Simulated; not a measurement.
# Single-point calculation, with input and output: GaSb (part 2 of 2)

Continued. System: GaSb (2 atoms in the cell). Method: DFT, PBE, paw_fr, spin-orbit coupling; cutoff 420 eV, 12×12×12 k-mesh, Fermi–Dirac smearing of 0.08 eV. The structure derives from an entry of the Crystallography Open Database.

Geometry of the input (Å; fractional positions):
```
0.0000  3.0590  3.0590
3.0590  0.0000  3.0590
3.0590  3.0590  0.0000
Ga 0.0000  0.0000  0.0000
Sb 0.7500  0.7500  0.7500
```

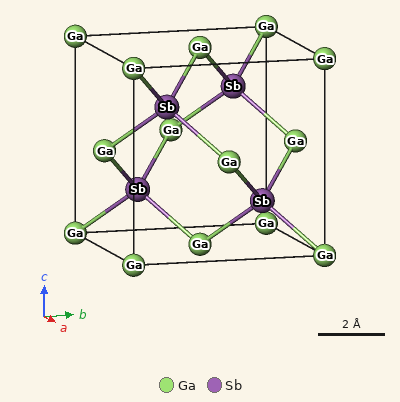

The structure (ball-and-stick view of the cell 4 times as large as that of the calculation, set on its symmetry axes, seen slightly off an axis). An atom can appear more than once, as a periodic image.

**File rho_z.tsv**
```
# z_ang	rho[e/angstrom^3]	m_x[e/angstrom^3]	m_y[e/angstrom^3]	m_z[e/angstrom^3]	m_norm[e/angstrom^3]
# format = dft-planar-average/11
# lattice	0.000000000	3.059000000	3.059000000
# lattice	3.059000000	0.000000000	3.059000000
# lattice	3.059000000	3.059000000	0.000000000
# sites	2
# site	31	0.000000000	0.000000000	0.000000000
# site	51	4.588500000	4.588500000	4.588500000
0.000000	1.211295e0	0.000000e0	0.000000e0	0.000000e0	0.000000e0
0.144203	1.050302e0	0.000000e0	0.000000e0	0.000000e0	0.000000e0
0.288405	7.373414e-1	0.000000e0	0.000000e0	0.000000e0	0.000000e0
0.432608	4.509958e-1	0.000000e0	0.000000e0	0.000000e0	0.000000e0
0.576811	2.720942e-1	0.000000e0	0.000000e0	0.000000e0	0.000000e0
0.721013	1.800979e-1	0.000000e0	0.000000e0	0.000000e0	0.000000e0
0.865216	1.332464e-1	0.000000e0	0.000000e0	0.000000e0	0.000000e0
1.009419	1.067184e-1	0.000000e0	0.000000e0	0.000000e0	0.000000e0
1.153621	9.118446e-2	0.000000e0	0.000000e0	0.000000e0	0.000000e0
1.297824	8.292467e-2	0.000000e0	0.000000e0	0.000000e0	0.000000e0
1.442026	7.992834e-2	0.000000e0	0.000000e0	0.000000e0	0.000000e0
1.586229	8.136981e-2	0.000000e0	0.000000e0	0.000000e0	0.000000e0
1.730432	8.686285e-2	0.000000e0	0.000000e0	0.000000e0	0.000000e0
1.874634	9.690883e-2	0.000000e0	0.000000e0	0.000000e0	0.000000e0
2.018837	1.124068e-1	0.000000e0	0.000000e0	0.000000e0	0.000000e0
2.163040	1.352136e-1	0.000000e0	0.000000e0	0.000000e0	0.000000e0
2.307242	1.702128e-1	0.000000e0	0.000000e0	0.000000e0	0.000000e0
2.451445	2.273204e-1	0.000000e0	0.000000e0	0.000000e0	0.000000e0
2.595648	3.219570e-1	0.000000e0	0.000000e0	0.000000e0	0.000000e0
2.739850	4.665390e-1	0.000000e0	0.000000e0	0.000000e0	0.000000e0
2.884053	6.535148e-1	0.000000e0	0.000000e0	0.000000e0	0.000000e0
3.028256	8.429330e-1	0.000000e0	0.000000e0	0.000000e0	0.000000e0
3.172458	9.725032e-1	0.000000e0	0.000000e0	0.000000e0	0.000000e0
3.316661	9.947059e-1	0.000000e0	0.000000e0	0.000000e0	0.000000e0
3.460863	9.120746e-1	0.000000e0	0.000000e0	0.000000e0	0.000000e0
3.605066	7.814319e-1	0.000000e0	0.000000e0	0.000000e0	0.000000e0
3.749269	6.893566e-1	0.000000e0	0.000000e0	0.000000e0	0.000000e0
3.893471	7.171812e-1	0.000000e0	0.000000e0	0.000000e0	0.000000e0
4.037674	8.923853e-1	0.000000e0	0.000000e0	0.000000e0	0.000000e0
4.181877	1.121721e0	0.000000e0	0.000000e0	0.000000e0	0.000000e0
```

**File v_z.tsv**
```
# z_ang	v_es[eV]	v_tot[eV]	b_x[eV]	b_y[eV]	b_z[eV]
# format = dft-planar-average/11
# xc	pbe
# density_cutoff_ev	1680
# datasets	Ga=:simpson_from_first_knot:soft	Sb=:simpson_from_first_knot:soft
# lattice	0.000000000	3.059000000	3.059000000
# lattice	3.059000000	0.000000000	3.059000000
# lattice	3.059000000	3.059000000	0.000000000
# sites	2
# site	31	0.000000000	0.000000000	0.000000000
# site	51	4.588500000	4.588500000	4.588500000
0.000000	2.381259e0	-8.115939e0	0.000000e0	0.000000e0	0.000000e0
0.144203	3.327539e0	-6.753602e0	0.000000e0	0.000000e0	0.000000e0
0.288405	4.221522e0	-5.374347e0	0.000000e0	0.000000e0	0.000000e0
0.432608	5.047807e0	-4.001672e0	0.000000e0	0.000000e0	0.000000e0
0.576811	5.872397e0	-2.579234e0	0.000000e0	0.000000e0	0.000000e0
0.721013	6.749959e0	-1.091146e0	0.000000e0	0.000000e0	0.000000e0
0.865216	7.680158e0	3.920763e-1	0.000000e0	0.000000e0	0.000000e0
1.009419	8.587849e0	1.737890e0	0.000000e0	0.000000e0	0.000000e0
1.153621	9.330645e0	2.778301e0	0.000000e0	0.000000e0	0.000000e0
1.297824	9.805229e0	3.424246e0	0.000000e0	0.000000e0	0.000000e0
1.442026	1.003623e1	3.737916e0	0.000000e0	0.000000e0	0.000000e0
1.586229	1.006429e1	3.765295e0	0.000000e0	0.000000e0	0.000000e0
1.730432	9.884905e0	3.485429e0	0.000000e0	0.000000e0	0.000000e0
1.874634	9.463149e0	2.866632e0	0.000000e0	0.000000e0	0.000000e0
2.018837	8.755183e0	1.870580e0	0.000000e0	0.000000e0	0.000000e0
2.163040	7.800802e0	5.355749e-1	0.000000e0	0.000000e0	0.000000e0
2.307242	6.725605e0	-1.011612e0	0.000000e0	0.000000e0	0.000000e0
2.451445	5.668690e0	-2.625421e0	0.000000e0	0.000000e0	0.000000e0
2.595648	4.717918e0	-4.185592e0	0.000000e0	0.000000e0	0.000000e0
2.739850	3.902982e0	-5.604266e0	0.000000e0	0.000000e0	0.000000e0
2.884053	3.209887e0	-6.843885e0	0.000000e0	0.000000e0	0.000000e0
3.028256	2.603168e0	-7.914567e0	0.000000e0	0.000000e0	0.000000e0
3.172458	2.003874e0	-8.889094e0	0.000000e0	0.000000e0	0.000000e0
3.316661	1.357145e0	-9.815210e0	0.000000e0	0.000000e0	0.000000e0
3.460863	7.498243e-1	-1.060349e1	0.000000e0	0.000000e0	0.000000e0
3.605066	3.244679e-1	-1.112060e1	0.000000e0	0.000000e0	0.000000e0
3.749269	1.724348e-1	-1.127007e1	0.000000e0	0.000000e0	0.000000e0
3.893471	3.232732e-1	-1.100873e1	0.000000e0	0.000000e0	0.000000e0
4.037674	7.737812e-1	-1.035062e1	0.000000e0	0.000000e0	0.000000e0
4.181877	1.488120e0	-9.355151e0	0.000000e0	0.000000e0	0.000000e0
```

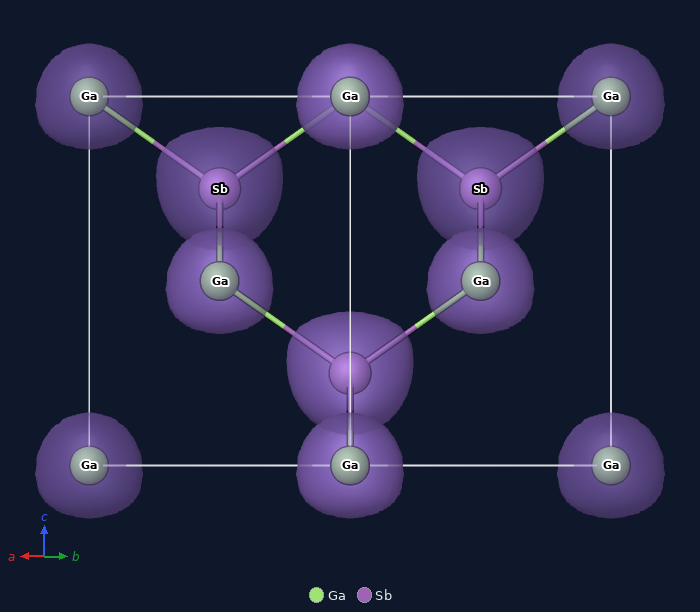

Isosurface of the valence charge density (pseudo) at 0.5 e/Å³ (purple), seen along [110]. Sticks mark near contacts. The outline is the cell set on symmetry axes. At this value the density breaks into separate islands; it holds about 75 % of the electrons treated as valence (semicore included). It is pinched off along the Ga–Sb (2.65 Å) contacts. On the grid the lowest density along these lines, outside the cores, is 0.4 e/Å³ (Ga–Sb, 2.65 Å). In a PAW calculation such maps are meaningful between the atoms, not at the nuclei.

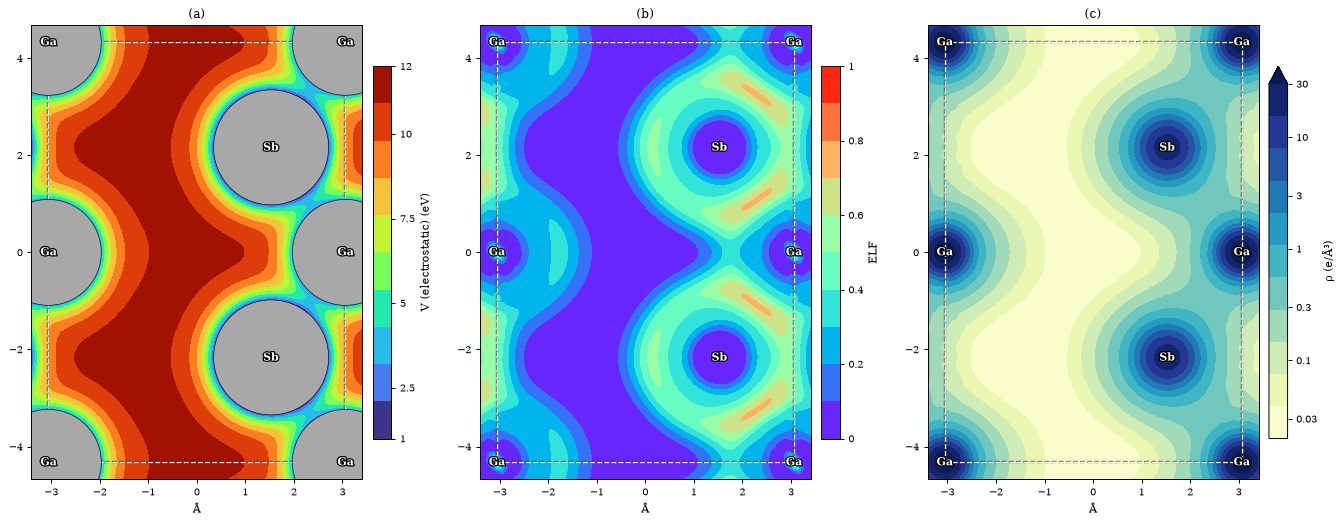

(a) electrostatic potential (local pseudopotential plus Hartree) felt by an electron; (b) electron localisation function; (c) valence electron density on the (011) plane of the conventional cell. Grey discs, where drawn, cover atomic cores. The section cuts through Ga and Sb sites. Ga–Sb (2.65 Å): ρ at the midpoint is about 0.42 e/Å³; the ELF peaks at about 0.70 between the atoms. Away from the nuclei the density in this plane falls to 0.01 e/Å³ at its lowest. The strong features right at Ga lie inside the PAW spheres (semicore, d or f shells) and say nothing about bonding. Outside the cores the potential energy rises away from the atoms and is highest about 2.6 Å from the nearest atoms; outside the discs it spans about 10 eV, and its zero is arbitrary.

**Results in brief**

```tsv
quantity	value
outcome	converged
space group (tolerance 0.01 Å)	F-43m (216)
electrons treated	28
free energy	−10270.3144 eV
Fermi energy	7.960 eV
net moment of the cell	0.00 μB
integrated absolute moment	0.00 μB
pressure	2.37 GPa
largest force (length of the vector)	under 0.001 eV/Å
wall time	88 s
peak memory	0.71 GiB
```

**Notes**

Settings noted for this run: scf.mixing.algorithm = "broyden", scf.mixing.beta = 0.9, accuracy = "medium".
